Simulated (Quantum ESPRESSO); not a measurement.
**SrNbO3: geometry relaxation (part 1 of 2)**

The run: geometry relaxation of SrNbO3 (P4/mmm, 5 atoms in the cell). Method and program: Kohn-Sham DFT of a periodic cell, PBEsol, GBRV 1.5 PBEsol, no spin polarisation (Quantum ESPRESSO 7.5).

The structure derives from a Materials Project entry.

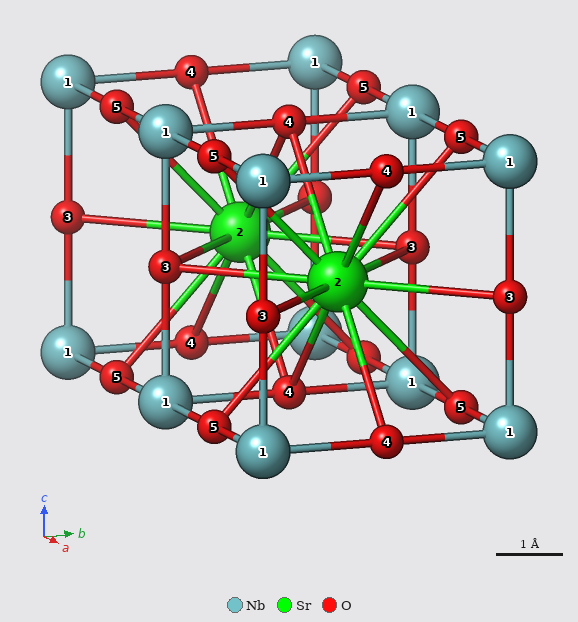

Figure 1. The structure as given in the input (ball-and-stick view of the cell of the calculation, set on other vectors, repeated 2 × 1 × 1, seen slightly off an axis; atoms are numbered from 1 in the order of the input). An atom can appear more than once, as a periodic image.

**The input**
```
&CONTROL
  calculation = 'relax'
  prefix = 'pwscf'
  outdir = './tmp'
  pseudo_dir = './pseudo'
  tprnfor = .true.
  tstress = .true.
  disk_io = 'low'
  nstep = 40
  forc_conv_thr = 0.0004
  etot_conv_thr = 1d-05
/
&SYSTEM
  ibrav = 0
  nat = 5
  ntyp = 3
  ecutwfc = 45
  ecutrho = 360
  nbnd = 29
  occupations = 'smearing'
  smearing = 'fd'
  degauss = 0.00367493
/
&ELECTRONS
  conv_thr = 1d-09
  electron_maxstep = 120
  mixing_beta = 0.5
/
&IONS
  ion_dynamics = 'bfgs'
/
ATOMIC_SPECIES
Nb    92.9064 nb_pbesol_v1.uspp.F.UPF
Sr    87.6200 sr_pbesol_v1.uspp.F.UPF
O     15.9990 o_pbesol_v1.2.uspp.F.UPF
CELL_PARAMETERS angstrom
   4.2324773470    0.0000000000    0.0000000000
   0.0000000000    4.0696897567    0.0000000000
   0.0000000000    0.0000000000    4.0696897567
ATOMIC_POSITIONS crystal
Nb     0.0000000000    0.0000000000    0.0000000000
Sr     0.5000000000    0.5000000000    0.5000000000
O      0.5000000000    0.0000000000    0.0000000000
O      0.0000000000    0.0000000000    0.5000000000
O      0.0000000000    0.5000000000    0.0000000000
K_POINTS automatic
7 7 7 0 0 0
```

Launch command:
```bash
OMP_NUM_THREADS=1 mpirun -n 2 pw.x -nk 2 -in pw.in > pw.out
```

**Output**
```
This program is part of the open-source Quantum ESPRESSO suite
     for quantum simulation of materials; please cite
         "P. Giannozzi et al., J. Phys.:Condens. Matter 21 395502 (2009);
         "P. Giannozzi et al., J. Phys.:Condens. Matter 29 465901 (2017);
         "P. Giannozzi et al., J. Chem. Phys. 152 154105 (2020);
          URL
     in publications or presentations arising from this work. More details at

     Message from routine setup:
     using ibrav=0 with symmetry is DISCOURAGED, use correct ibrav instead

     K-points division:     npool     =       2
     Subspace diagonalization in iterative solution of the eigenvalue problem:
     a serial algorithm will be used

     G-vector sticks info
     --------------------
     sticks:   dense  smooth     PW     G-vecs:    dense   smooth      PW
     Sum        1771     875    259                54629    19303    3115

     Using Slab Decomposition

     bravais-lattice index     =            0
     lattice parameter (alat)  =       7.9982  a.u.
     unit-cell volume          =     473.0574 (a.u.)^3
     number of atoms/cell      =            5
     number of atomic types    =            3
     number of electrons       =        41.00
     number of Kohn-Sham states=           29
     kinetic-energy cutoff     =      45.0000  Ry
     charge density cutoff     =     360.0000  Ry
     scf convergence threshold =      1.0E-09
     mixing beta               =       0.5000
     number of iterations used =            8  plain     mixing
     energy convergence thresh.=      1.0E-05
     force convergence thresh. =      4.0E-04
     Exchange-correlation= SLA  PW   PSX  PSC
                           (   1   4  10   8   0   0   0)
     nstep                     =           40

     celldm(1)=   7.998223  celldm(2)=   0.000000  celldm(3)=   0.000000
     celldm(4)=   0.000000  celldm(5)=   0.000000  celldm(6)=   0.000000

     crystal axes: (cart. coord. in units of alat)
               a(1) = (   1.000000   0.000000   0.000000 )
               a(2) = (   0.000000   0.961538   0.000000 )
               a(3) = (   0.000000   0.000000   0.961538 )

     reciprocal axes: (cart. coord. in units 2 pi/alat)
               b(1) = (  1.000000  0.000000  0.000000 )
               b(2) = (  0.000000  1.040000  0.000000 )
               b(3) = (  0.000000  0.000000  1.040000 )

     PseudoPot. # 1 for Nb read from file:
     nb_pbesol_v1.uspp.F.UPF
     Pseudo is Ultrasoft + core correction, Zval = 13.0
     Generated by new atomic code, or converted to UPF format
     Using radial grid of  887 points,  6 beta functions with:
                l(1) =   0
                l(2) =   0
                l(3) =   1
                l(4) =   1
                l(5) =   2
                l(6) =   2
     Q(r) pseudized with  6 coefficients,  rinner =    1.000   1.000   1.000
                                                       1.000   1.000

     PseudoPot. # 2 for Sr read from file:
     sr_pbesol_v1.uspp.F.UPF
     Pseudo is Ultrasoft + core correction, Zval = 10.0
     Generated by new atomic code, or converted to UPF format
     Using radial grid of  883 points,  6 beta functions with:
                l(1) =   0
                l(2) =   0
                l(3) =   1
                l(4) =   1
                l(5) =   2
                l(6) =   2
     Q(r) pseudized with  6 coefficients,  rinner =    1.400   1.400   1.400
                                                       1.400   1.400

     PseudoPot. # 3 for O  read from file:
     o_pbesol_v1.2.uspp.F.UPF
     Pseudo is Ultrasoft + core correction, Zval =  6.0
     Generated by new atomic code, or converted to UPF format
     Using radial grid of  737 points,  5 beta functions with:
                l(1) =   0
                l(2) =   0
                l(3) =   1
                l(4) =   1
                l(5) =   2
     Q(r) pseudized with  8 coefficients,  rinner =    0.900   0.900   0.900
                                                       0.900   0.900

     atomic species   valence    mass     pseudopotential
     Nb               13.00    92.90640     Nb( 1.00)
     Sr               10.00    87.62000     Sr( 1.00)
     O                 6.00    15.99900     O ( 1.00)

     16 Sym. Ops., with inversion, found

   Cartesian axes

     site n.     atom                  positions (alat units)
         1        Nb     tau(   1) = (   0.0000000   0.0000000   0.0000000  )
         2        Sr     tau(   2) = (   0.5000000   0.4807692   0.4807692  )
         3        O      tau(   3) = (   0.5000000   0.0000000   0.0000000  )
         4        O      tau(   4) = (   0.0000000   0.0000000   0.4807692  )
         5        O      tau(   5) = (   0.0000000   0.4807692   0.0000000  )

     number of k points=    40  Fermi-Dirac smearing, width (Ry)=  0.0037
                       cart. coord. in units 2pi/alat
        k(    1) = (   0.0000000   0.0000000   0.0000000), wk =   0.0058309
        k(    2) = (   0.0000000   0.0000000   0.1485714), wk =   0.0233236
        k(    3) = (   0.0000000   0.0000000   0.2971429), wk =   0.0233236
        k(    4) = (   0.0000000   0.0000000   0.4457143), wk =   0.0233236
        k(    5) = (   0.0000000   0.1485714   0.1485714), wk =   0.0233236
        k(    6) = (   0.0000000   0.1485714   0.2971429), wk =   0.0466472
        k(    7) = (   0.0000000   0.1485714   0.4457143), wk =   0.0466472
        k(    8) = (   0.0000000   0.2971429   0.2971429), wk =   0.0233236
        k(    9) = (   0.0000000   0.2971429   0.4457143), wk =   0.0466472
        k(   10) = (   0.0000000   0.4457143   0.4457143), wk =   0.0233236
        k(   11) = (   0.1428571   0.0000000   0.0000000), wk =   0.0116618
        k(   12) = (   0.1428571   0.0000000   0.1485714), wk =   0.0466472
        k(   13) = (   0.1428571   0.0000000   0.2971429), wk =   0.0466472
        k(   14) = (   0.1428571   0.0000000   0.4457143), wk =   0.0466472
        k(   15) = (   0.1428571   0.1485714   0.1485714), wk =   0.0466472
        k(   16) = (   0.1428571   0.1485714   0.2971429), wk =   0.0932945
        k(   17) = (   0.1428571   0.1485714   0.4457143), wk =   0.0932945
        k(   18) = (   0.1428571   0.2971429   0.2971429), wk =   0.0466472
        k(   19) = (   0.1428571   0.2971429   0.4457143), wk =   0.0932945
        k(   20) = (   0.1428571   0.4457143   0.4457143), wk =   0.0466472
        k(   21) = (   0.2857143   0.0000000   0.0000000), wk =   0.0116618
        k(   22) = (   0.2857143   0.0000000   0.1485714), wk =   0.0466472
        k(   23) = (   0.2857143   0.0000000   0.2971429), wk =   0.0466472
        k(   24) = (   0.2857143   0.0000000   0.4457143), wk =   0.0466472
        k(   25) = (   0.2857143   0.1485714   0.1485714), wk =   0.0466472
        k(   26) = (   0.2857143   0.1485714   0.2971429), wk =   0.0932945
        k(   27) = (   0.2857143   0.1485714   0.4457143), wk =   0.0932945
        k(   28) = (   0.2857143   0.2971429   0.2971429), wk =   0.0466472
        k(   29) = (   0.2857143   0.2971429   0.4457143), wk =   0.0932945
        k(   30) = (   0.2857143   0.4457143   0.4457143), wk =   0.0466472
        k(   31) = (   0.4285714   0.0000000   0.0000000), wk =   0.0116618
        k(   32) = (   0.4285714   0.0000000   0.1485714), wk =   0.0466472
        k(   33) = (   0.4285714   0.0000000   0.2971429), wk =   0.0466472
        k(   34) = (   0.4285714   0.0000000   0.4457143), wk =   0.0466472
        k(   35) = (   0.4285714   0.1485714   0.1485714), wk =   0.0466472
        k(   36) = (   0.4285714   0.1485714   0.2971429), wk =   0.0932945
        k(   37) = (   0.4285714   0.1485714   0.4457143), wk =   0.0932945
        k(   38) = (   0.4285714   0.2971429   0.2971429), wk =   0.0466472
        k(   39) = (   0.4285714   0.2971429   0.4457143), wk =   0.0932945
        k(   40) = (   0.4285714   0.4457143   0.4457143), wk =   0.0466472

     Dense  grid:    54629 G-vectors     FFT dimensions: (  50,  48,  48)

     Smooth grid:    19303 G-vectors     FFT dimensions: (  36,  36,  36)

     Check: negative core charge=   -0.000002

     Initial potential from superposition of free atoms

     starting charge      40.9667, renormalised to      41.0000

     negative rho (up, down):  6.396E-02 0.000E+00
     Starting wfcs are   38 randomized atomic wfcs

     Self-consistent Calculation

     iteration #  1     ecut=    45.00 Ry     beta= 0.50
     Davidson diagonalization with overlap
     ethr =  1.00E-02,  avg # of iterations =  2.0

     negative rho (up, down):  6.417E-02 0.000E+00

     total energy              =    -284.55027435 Ry
     estimated scf accuracy    <       1.91709032 Ry

     iteration #  2     ecut=    45.00 Ry     beta= 0.50
     Davidson diagonalization with overlap
     ethr =  4.68E-03,  avg # of iterations =  2.8

     negative rho (up, down):  6.474E-02 0.000E+00

     total energy              =    -285.00464167 Ry
     estimated scf accuracy    <       1.45325727 Ry

     iteration #  3     ecut=    45.00 Ry     beta= 0.50
     Davidson diagonalization with overlap
     ethr =  3.54E-03,  avg # of iterations =  2.0

     negative rho (up, down):  6.552E-02 0.000E+00

     total energy              =    -285.28478071 Ry
     estimated scf accuracy    <       0.02810121 Ry

     iteration #  4     ecut=    45.00 Ry     beta= 0.50
     Davidson diagonalization with overlap
     ethr =  6.85E-05,  avg # of iterations =  3.9

     negative rho (up, down):  6.629E-02 0.000E+00

     total energy              =    -285.28716671 Ry
     estimated scf accuracy    <       0.00704871 Ry

     iteration #  5     ecut=    45.00 Ry     beta= 0.50
     Davidson diagonalization with overlap
     ethr =  1.72E-05,  avg # of iterations =  4.9

     negative rho (up, down):  6.633E-02 0.000E+00

     total energy              =    -285.28857747 Ry
     estimated scf accuracy    <       0.00365001 Ry

     iteration #  6     ecut=    45.00 Ry     beta= 0.50
     Davidson diagonalization with overlap
     ethr =  8.90E-06,  avg # of iterations =  2.1

     negative rho (up, down):  6.627E-02 0.000E+00

     total energy              =    -285.28848445 Ry
     estimated scf accuracy    <       0.00070481 Ry

     iteration #  7     ecut=    45.00 Ry     beta= 0.50
     Davidson diagonalization with overlap
     ethr =  1.72E-06,  avg # of iterations =  4.5

     negative rho (up, down):  6.626E-02 0.000E+00

     total energy              =    -285.28876107 Ry
     estimated scf accuracy    <       0.00031555 Ry

     iteration #  8     ecut=    45.00 Ry     beta= 0.50
     Davidson diagonalization with overlap
     ethr =  7.70E-07,  avg # of iterations =  1.9

     negative rho (up, down):  6.623E-02 0.000E+00

     total energy              =    -285.28875107 Ry
     estimated scf accuracy    <       0.00005785 Ry

     iteration #  9     ecut=    45.00 Ry     beta= 0.50
     Davidson diagonalization with overlap
     ethr =  1.41E-07,  avg # of iterations =  3.6

     negative rho (up, down):  6.623E-02 0.000E+00

     total energy              =    -285.28876876 Ry
     estimated scf accuracy    <       0.00000711 Ry

     iteration # 10     ecut=    45.00 Ry     beta= 0.50
     Davidson diagonalization with overlap
     ethr =  1.73E-08,  avg # of iterations =  1.9

     negative rho (up, down):  6.623E-02 0.000E+00

     total energy              =    -285.28876892 Ry
     estimated scf accuracy    <       0.00000105 Ry

     iteration # 11     ecut=    45.00 Ry     beta= 0.50
     Davidson diagonalization with overlap
     ethr =  2.56E-09,  avg # of iterations =  3.4

     negative rho (up, down):  6.623E-02 0.000E+00

     total energy              =    -285.28876915 Ry
     estimated scf accuracy    <          1.1E-09 Ry

     iteration # 12     ecut=    45.00 Ry     beta= 0.50
     Davidson diagonalization with overlap
     ethr =  2.78E-12,  avg # of iterations =  5.9

     negative rho (up, down):  6.623E-02 0.000E+00

     End of self-consistent calculation

          k = 0.0000 0.0000 0.0000 (  2413 PWs)   bands (ev):

   -44.2458 -23.9331 -20.4326 -20.4326 -20.3682  -7.6923  -7.2247  -6.9603
    -5.9331  -5.8972  -5.8972   6.7423   6.9513   6.9513   7.9281   8.0754
     8.0754   8.5597   8.5873   8.5873  11.2838  11.2838  11.3730  13.6968
    14.1022  14.3587  14.8729  15.2561  17.2438

          k = 0.0000 0.0000 0.1486 (  2415 PWs)   bands (ev):

   -44.2455 -23.9313 -20.4573 -20.4316 -20.3672  -7.6723  -7.1508  -6.9827
    -5.9287  -5.8925  -5.7944   6.5978   6.7103   6.9116   7.6723   7.8154
     7.9082   8.0266   8.4792   8.5141  11.3310  11.8084  11.8851  14.0629
    14.4000  14.6352  14.9994  15.9060  17.0936

          k = 0.0000 0.0000 0.2971 (  2398 PWs)   bands (ev):

   -44.2448 -23.9273 -20.5120 -20.4296 -20.3651  -7.7470  -7.0257  -6.8087
    -5.9189  -5.8819  -5.6022   5.6087   6.6462   6.8148   7.1823   7.2434
     7.3510   7.6471   8.3975   8.4230  11.4434  12.8622  12.9127  14.6587
    15.0474  15.2643  15.5236  16.7623  17.1713

          k = 0.0000 0.0000 0.4457 (  2418 PWs)   bands (ev):

   -44.2443 -23.9240 -20.5551 -20.4280 -20.3635  -7.8406  -7.0256  -6.4801
    -5.9110  -5.8733  -5.4726   4.7501   6.6270   6.7240   6.8298   6.8900
     7.0681   7.4362   8.3580   8.3711  11.5407  13.7084  13.7267  14.7994
    15.5925  15.8785  16.4811  16.5002  17.4389

          k = 0.0000 0.1486 0.1486 (  2419 PWs)   bands (ev):

   -44.2452 -23.9294 -20.4571 -20.4561 -20.3663  -7.6101  -7.1336  -6.9725
    -5.9240  -5.8637  -5.7418   6.4286   6.6631   6.6741   7.3011   7.4806
     7.9460   8.0802   8.1743   8.3495  11.7890  11.9039  12.2160  14.3200
    14.6849  14.9273  15.3522  16.3347  17.0684

          k = 0.0000 0.1486 0.2971 (  2403 PWs)   bands (ev):

   -44.2445 -23.9251 -20.5116 -20.4548 -20.3642  -7.6319  -6.9991  -6.8409
    -5.9133  -5.8315  -5.6096   5.5929   6.2232   6.5987   6.8449   7.0629
     7.5113   8.0109   8.0997   8.2191  11.9356  12.8908  13.0458  14.8061
    15.3793  15.5445  15.8731  16.8695  17.4672

          k = 0.0000 0.1486 0.4457 (  2404 PWs)   bands (ev):

   -44.2440 -23.9217 -20.5549 -20.4534 -20.3626  -7.7123  -6.9618  -6.5715
    -5.9047  -5.7965  -5.5130   4.7478   5.8988   6.5639   6.7436   6.7441
     7.3022   7.9521   7.9837   8.1671  12.0213  13.7187  13.8016  15.0407
    15.8972  16.0730  16.6990  16.7417  17.4747

          k = 0.0000 0.2971 0.2971 (  2408 PWs)   bands (ev):
```

Run time: the PBEsol relaxation behind this (5 atoms in its input) took 31 s (wall time) on 2 MPI ranks of Arm Neoverse V2. The host was shared with other jobs, which can slow a run.
